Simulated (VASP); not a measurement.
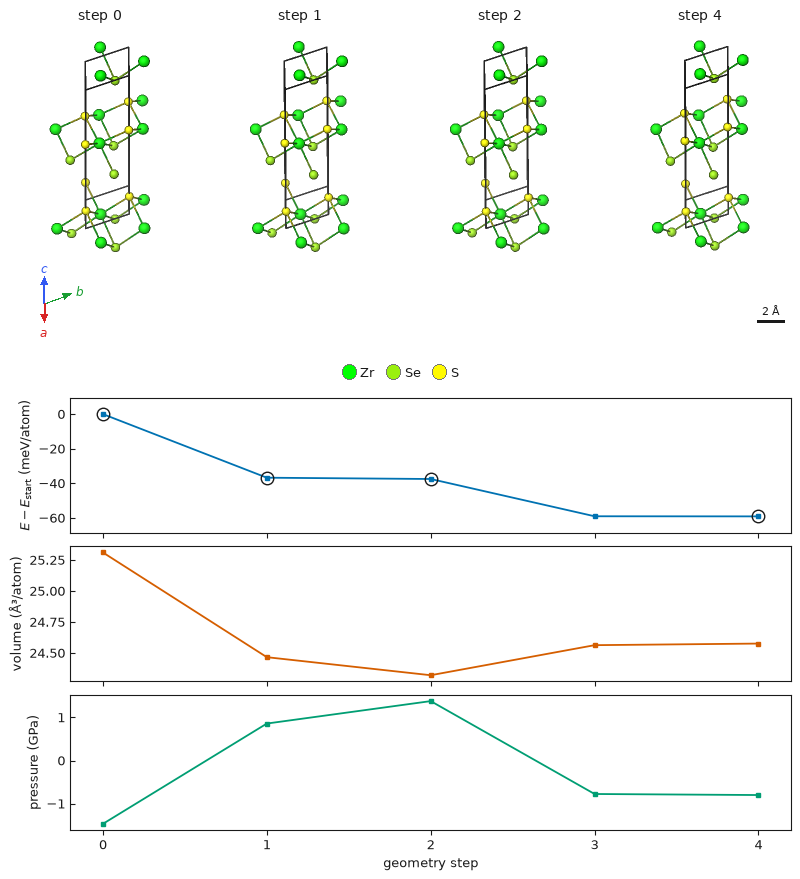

Frames of a relaxation of solid ZrSeS (set up in P1), marked on the history of the run. Style: ball-and-stick. Shown: the cell of the calculation, from a free direction.

The run lets cell and atoms move.

These are results of VASP, Kohn-Sham DFT of a periodic cell, PBEsol, VASP PAW PBE potentials, recommended, not measurements.

The input:
```
PREC = Accurate
ENCUT = 600
EDIFF = 1E-7
ISMEAR = 0
SIGMA = 0.05
LREAL = False
LASPH = True
NELM = 80
ALGO = Normal
ISIF = 3
LWAVE = False
LCHARG = False
GGA = PS
IBRION = 2
NSW = 60
EDIFFG = -0.01
```

Command:
```bash
cat potpaw_PBE.64/Zr_sv/POTCAR potpaw_PBE.64/Se/POTCAR potpaw_PBE.64/S/POTCAR > POTCAR
mpirun -np 1 vasp_std > vasp.out
```

Q: Describe the path.

A: The run was cut off at its time limit before it had confirmed the relaxation, so the last structure need not be the relaxed one. After 4 geometry steps the energy has fallen by 59.1 meV per atom. The largest force component goes from 1.3 to 0.3 eV/Å. The pressure goes from −1.47 to −0.80 GPa. An S atom moves most relative to the cell: 0.17 Å roughly along [−3 0 1]. By element the largest moves are S 0.17 Å, Se 0.12 Å, Zr 0.05 Å. The volume changes by −2.9 %, with a 3.750 → 3.672 Å (−2.1 %), b 3.750 → 3.680 Å (−1.9 %), c 12.470 → 12.577 Å (+0.9 %), α 90.0° → 90.2°, γ 120.0° → 119.8°. Among the contacts that change: S–Zr 2.386 → 2.572 Å, S–Zr 2.752 → 2.595 Å, Se–Zr 2.789 → 2.691 Å, S–Zr 2.609 → 2.528 Å. Bond angles that change, for instance: S–Zr–S 99.0° → 92.1°, Zr–S–Zr 99.0° → 92.1°, Se–Zr–S 84.4° → 91.3°. The space group stays P1 (No. 1). From step 0 to 1: an S atom moves most (0.08 Å), volume −3.3 %, energy −36.8 meV per atom. From step 1 to 2: volume −0.6 %, energy −0.7 meV per atom. From step 2 to 4: an S atom moves most (0.08 Å), volume +1.0 %, energy −21.6 meV per atom.

Run time: the PBEsol cell relaxation behind this (6 atoms in its input) was stopped at its time limit after 26 min of wall time on one MPI rank of Intel Xeon 6975P-C (Granite Rapids). The host was shared with other jobs.
